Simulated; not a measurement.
The cell of KVF₃ (Pm-3m, No. 221). Source of the atomic positions: a calculation's input that goes back to an entry of the Crystallography Open Database (an earlier step may have relaxed or displaced it).

```yaml
crystal:
  lattice:
    - [4.12711, 0.00000, 0.00000]
    - [0.00000, 4.12711, 0.00000]
    - [0.00000, 0.00000, 4.12711]
  atoms:
    - { symbol: K, position: [0.00000, 0.00000, 0.00000] }
    - { symbol: V, position: [0.50000, 0.50000, 0.50000] }
    - { symbol: F, position: [0.50000, 0.50000, 0.00000] }
    - { symbol: F, position: [0.00000, 0.50000, 0.50000] }
    - { symbol: F, position: [0.50000, 0.00000, 0.50000] }
```

At each point the valence sum V of a K+ ion is computed from the anions within 5 Å (s = exp((R0 − d)/b), R0 fitted to published crystal structures with b = 0.37 Å; R0: K+–F 1.971 Å). Points too close to the other cations are excluded (2.8 Å from V). The other K+ ions are ignored. This is an empirical screen for pathways, not an energy calculation.

Q: Along which directions could K+ move by this screen (counting the regions that come within 0.6 Å of a K site)?

A: No path opens below 0.7 v.u. These are grid estimates, good to about 0.1 v.u.

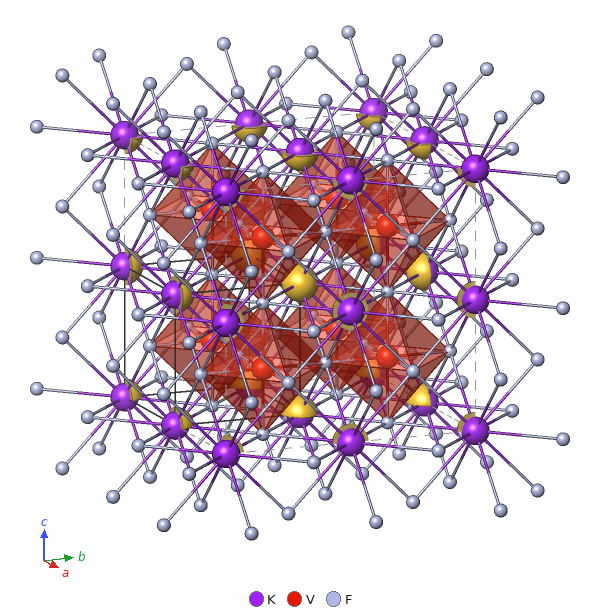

Bond-valence mismatch map for K+ in KVF3 (Pm-3m): the yellow surface encloses the points where |V − 1| < 0.25 v.u. (2×2×2 cells, view slightly off an axis). Pale faces close the region where the drawn box cuts it.

Q: What is the valence sum at the K sites themselves?

A: 0.93 v.u., against the formal 1.

Timing: the run behind this (5 atoms in its input, 2 SCF iterations) took 83 s of wall time on one thread (processor not recorded). Command: `dft run input.yaml --threads 1 --pin off --max-ram 2560MiB --backend cpu --events-out ev --progress --plain --runs-dir out`. The program was a development build.
